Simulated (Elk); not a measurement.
Run report: InTe, band-structure calculation (part 2 of 2)

InTe (2 atoms in the cell); DFT, PBEsol, all-electron APW+lo, speed of light scaled, Dirac cores, scalar-relativistic bands with second-variational spin-orbit coupling (Elk 11.2.3 (patched build)); R·Gmax 7.5, 9×9×9 k-mesh. The structure derives from an entry of the Crystallography Open Database. It belongs to a series of runs on one base structure; here: speed of light scaled by 0.9.

Geometry of the input (Å; fractional positions):
```
3.6100  0.0000  0.0000
0.0000  3.6100  0.0000
0.0000  0.0000  3.6100
In 0.0000  0.0000  0.0000
Te 0.5000  0.5000  0.5000
```

## INFO.OUT, continued
```
┌──────────────────┐
│ Loop number : 16 │
└──────────────────┘

Energies :
 Fermi                       :     0.28273005648077
 sum of occupied eigenvalues :     -7723.2392742981
 electron kinetic            :      13637.897467070
 core electron kinetic       :      13258.538869864
 Coulomb                     :     -26062.320908421
 Coulomb potential           :     -20923.279560684
 nuclear-nuclear             :     -1361.1338884658
 electron-nuclear            :     -28510.767176820
 Hartree                     :      3809.5801568640
 Madelung                    :     -15600.681128080
 xc potential                :     -437.85718066355
 xc effective B-field        :    -0.20225770381085E-07
 external B-field            :      0.0000000000000
 exchange                    :     -326.86684648952
 correlation                 :     -6.1831164425462
 electron entropic           :    -0.34514169147652E-03
 total energy                :     -12757.473749426
 (external B-field energy excluded from total)

Charges :
 core                        :    66.00000000
 valence                     :    35.00000000
 interstitial                :    2.599999286
 muffin-tins (core leakage)
  species : 1 (In)
   atom 1                    :    47.80313206     (  0.3530763912E-04)
  species : 2 (Te)
   atom 1                    :    50.59686866     (  0.1269156596E-03)
 total in muffin-tins        :    98.40000071
 total calculated charge     :    100.9997922
 total charge                :    101.0000000
 error                       :   0.2078187762E-03

Moments :
 interstitial                :   0.2020797206E-22  0.6081594089E-23 -0.1220295227E-23
 muffin-tins
  species : 1 (In)
   atom 1                    :   0.5659197627E-22 -0.2599379807E-21  0.1575844216E-21
  species : 2 (Te)
   atom 1                    :   0.1919289110E-21 -0.3574784338E-22 -0.2582620722E-21
 total in muffin-tins        :   0.2485208873E-21 -0.2956858241E-21 -0.1006776506E-21
 total moment                :   0.2687288593E-21 -0.2896042300E-21 -0.1018979458E-21

RMS change in Kohn-Sham potential (target) :   0.6203084277E-08 (  0.1000000000E-05)
Absolute change in total energy (target)   :   0.7999637091E-05 (  0.1000000000E-04)

Convergence targets achieved

┌──────────────────┐
│ Loop number : 17 │
└──────────────────┘

Energies :
 Fermi                       :     0.28273006390012
 sum of occupied eigenvalues :     -7723.2392737618
 electron kinetic            :      13637.897467542
 core electron kinetic       :      13258.538870331
 Coulomb                     :     -26062.320908509
 Coulomb potential           :     -20923.279560686
 nuclear-nuclear             :     -1361.1338884658
 electron-nuclear            :     -28510.767176967
 Hartree                     :      3809.5801569236
 Madelung                    :     -15600.681128166
 xc potential                :     -437.85718059793
 xc effective B-field        :    -0.20225769885541E-07
 external B-field            :      0.0000000000000
 exchange                    :     -326.86684649317
 correlation                 :     -6.1831164422029
 electron entropic           :    -0.34514169411796E-03
 total energy                :     -12757.473749044
 (external B-field energy excluded from total)

Charges :
 core                        :    66.00000000
 valence                     :    35.00000000
 interstitial                :    2.599999269
 muffin-tins (core leakage)
  species : 1 (In)
   atom 1                    :    47.80313207     (  0.3530764024E-04)
  species : 2 (Te)
   atom 1                    :    50.59686867     (  0.1269156594E-03)
 total in muffin-tins        :    98.40000073
 total calculated charge     :    100.9997922
 total charge                :    101.0000000
 error                       :   0.2078187538E-03

Moments :
 interstitial                :   0.2865212567E-22 -0.1542299323E-21  0.3104075080E-22
 muffin-tins
  species : 1 (In)
   atom 1                    :  -0.5715974586E-22  0.6900754047E-22 -0.4466977825E-22
  species : 2 (Te)
   atom 1                    :  -0.1548296717E-21 -0.2690949237E-22  0.2473710346E-21
 total in muffin-tins        :  -0.2119894176E-21  0.4209804810E-22  0.2027012564E-21
 total moment                :  -0.1833372919E-21 -0.1121318842E-21  0.2337420072E-21

┌──────────────────────────────┐
│ Self-consistent loop stopped │
└──────────────────────────────┘

Warning : core states of species 2 leak from the muffin-tin :   0.1269156594E-03

Wrote STATE.OUT
```

## File EVALCORE.OUT
```
Species :    1 (In), atom :    1
 n =  1, l =  0, k =  1 :   -1027.165015
 n =  2, l =  0, k =  1 :   -154.2444782
 n =  2, l =  1, k =  1 :   -143.7797987
 n =  2, l =  1, k =  2 :   -134.0305367
 n =  3, l =  0, k =  1 :   -28.94251035
 n =  3, l =  1, k =  1 :   -24.73512812
 n =  3, l =  1, k =  2 :   -22.97077095
 n =  3, l =  2, k =  2 :   -15.61131660
 n =  3, l =  2, k =  3 :   -15.25760107
 n =  4, l =  0, k =  1 :   -4.041910754

Species :    2 (Te), atom :    1
 n =  1, l =  0, k =  1 :   -1171.982561
 n =  2, l =  0, k =  1 :   -180.3827079
 n =  2, l =  1, k =  1 :   -168.9266290
 n =  2, l =  1, k =  2 :   -156.1999471
 n =  3, l =  0, k =  1 :   -35.55081132
 n =  3, l =  1, k =  1 :   -30.86093212
 n =  3, l =  1, k =  2 :   -28.48452759
 n =  3, l =  2, k =  2 :   -20.31595501
 n =  3, l =  2, k =  3 :   -19.83103509
 n =  4, l =  0, k =  1 :   -5.693313441
 n =  4, l =  1, k =  1 :   -4.081943650
 n =  4, l =  1, k =  2 :   -3.628812545
```

## File EFG.OUT
```
(electric field gradient tensor is in Cartesian coordinates)


Species :    1 (In), atom :    1

 EFG tensor :
  0.4117298384E-16 -0.4312814931E-16  0.4394142350E-16
 -0.4312814931E-16 -0.6106734563E-16  0.1479752560E-18
  0.4394142350E-16  0.1479752560E-18  0.1989436179E-16
 trace :   0.2773339120E-30
 eigenvalues :
 -0.7949560965E-16 -0.4539375700E-17  0.8403498535E-16


Species :    2 (Te), atom :    1

 EFG tensor :
 -0.9635738332E-16  0.5350276785E-17 -0.1333150442E-15
  0.5350276785E-17  0.5376412540E-16 -0.8063620737E-16
 -0.1333150442E-15 -0.8063620737E-16  0.4259325792E-16
 trace :   0.1386669560E-29
 eigenvalues :
 -0.1835038505E-15  0.1401369061E-16  0.1694901599E-15
```

## File LINENGY.OUT
```
Species : 1 (In), atom : 1
 APW functions :
  l = 0, energy derivative = 0 :   0.1500000000
  l = 1, energy derivative = 0 :   0.1500000000
  l = 2, energy derivative = 0 :   0.1500000000
  l = 3, energy derivative = 0 :   0.1500000000
  l = 4, energy derivative = 0 :   0.1500000000
  l = 5, energy derivative = 0 :   0.1500000000
  l = 6, energy derivative = 0 :   0.1500000000
  l = 7, energy derivative = 0 :   0.1500000000
  l = 8, energy derivative = 0 :   0.1500000000
 local-orbital functions :
  l.o. = 1, l = 0, energy derivative = 0 :   0.1500000000
  l.o. = 1, l = 0, energy derivative = 1 :   0.1500000000
  l.o. = 2, l = 1, energy derivative = 0 :   0.1500000000
  l.o. = 2, l = 1, energy derivative = 1 :   0.1500000000
  l.o. = 3, l = 2, energy derivative = 0 :   0.1500000000
  l.o. = 3, l = 2, energy derivative = 1 :   0.1500000000
  l.o. = 4, l = 1, energy derivative = 0 :   0.1500000000
  l.o. = 4, l = 1, energy derivative = 0 :   -2.448955203
  l.o. = 5, l = 2, energy derivative = 0 :   0.1500000000
  l.o. = 5, l = 2, energy derivative = 0 :  -0.2395087061

Species : 2 (Te), atom : 1
 APW functions :
  l = 0, energy derivative = 0 :   0.1500000000
  l = 1, energy derivative = 0 :   0.1500000000
  l = 2, energy derivative = 0 :   0.1500000000
  l = 3, energy derivative = 0 :   0.1500000000
  l = 4, energy derivative = 0 :   0.1500000000
  l = 5, energy derivative = 0 :   0.1500000000
  l = 6, energy derivative = 0 :   0.1500000000
  l = 7, energy derivative = 0 :   0.1500000000
  l = 8, energy derivative = 0 :   0.1500000000
 local-orbital functions :
  l.o. = 1, l = 0, energy derivative = 0 :   0.1500000000
  l.o. = 1, l = 0, energy derivative = 1 :   0.1500000000
  l.o. = 2, l = 1, energy derivative = 0 :   0.1500000000
  l.o. = 2, l = 1, energy derivative = 1 :   0.1500000000
  l.o. = 3, l = 2, energy derivative = 0 :   0.1500000000
  l.o. = 3, l = 2, energy derivative = 1 :   0.1500000000
  l.o. = 4, l = 2, energy derivative = 0 :   0.1500000000
  l.o. = 4, l = 2, energy derivative = 0 :   -1.057145776
  l.o. = 5, l = 0, energy derivative = 0 :   0.1500000000
  l.o. = 5, l = 0, energy derivative = 0 :  -0.4506278300E-01
```

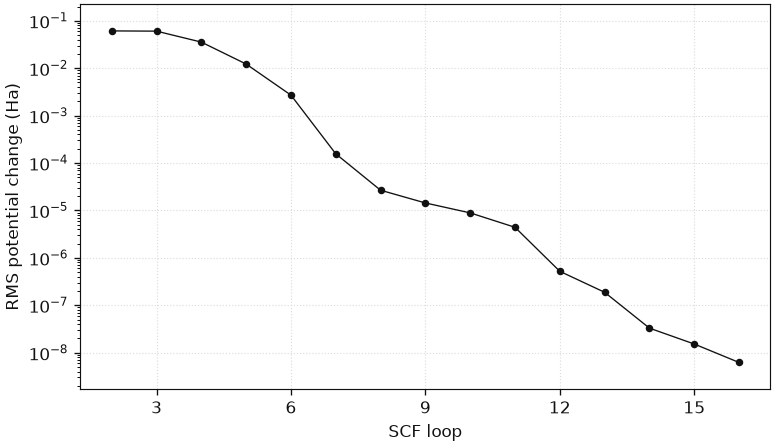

**Figure 1.** Convergence of the self-consistent field: RMS potential change against the SCF loop. The residual falls at every step.

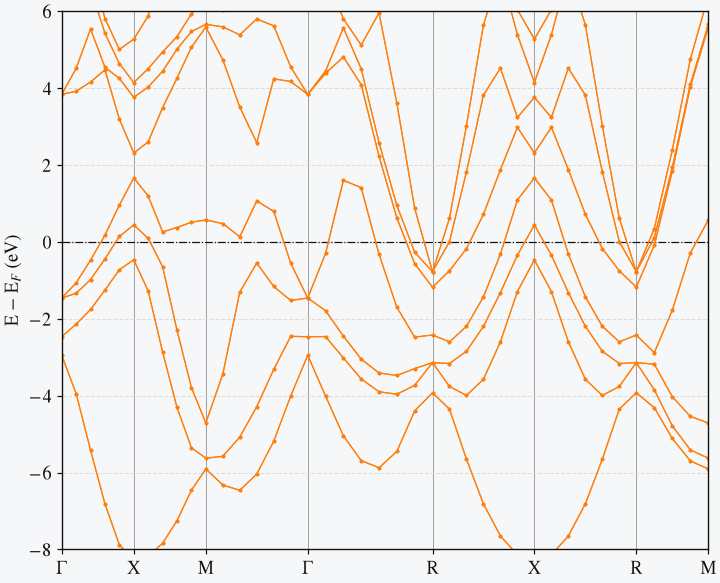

**Figure 2.** Band structure along Γ–X–M–Γ–R–X–R–M, with energies from the Fermi level. Bands cross the Fermi level: a metal at this level of theory.

## Summary

| quantity | value |
| --- | --- |
| outcome | converged |
| space group (tolerance 0.01 Å) | Pm-3m (221) |
| total energy | −12757.473749 hartree |
| Fermi energy | 0.282730 hartree |
| electronic character | metal |
| wall time | 94 s |
| peak memory | 0.08 GiB |

## Remarks

Warnings of the run: spin-orbit splittings by the second variation are low, by 9 per cent in xenon's p shell and 22 in radon's: local-orbitals by j (lorbdm 7 and 8, zora) mend levels alone; core states of species 2 leak from the muffin-tin.

Hardware used: one thread of Arm Neoverse N1. The host was shared with other jobs.
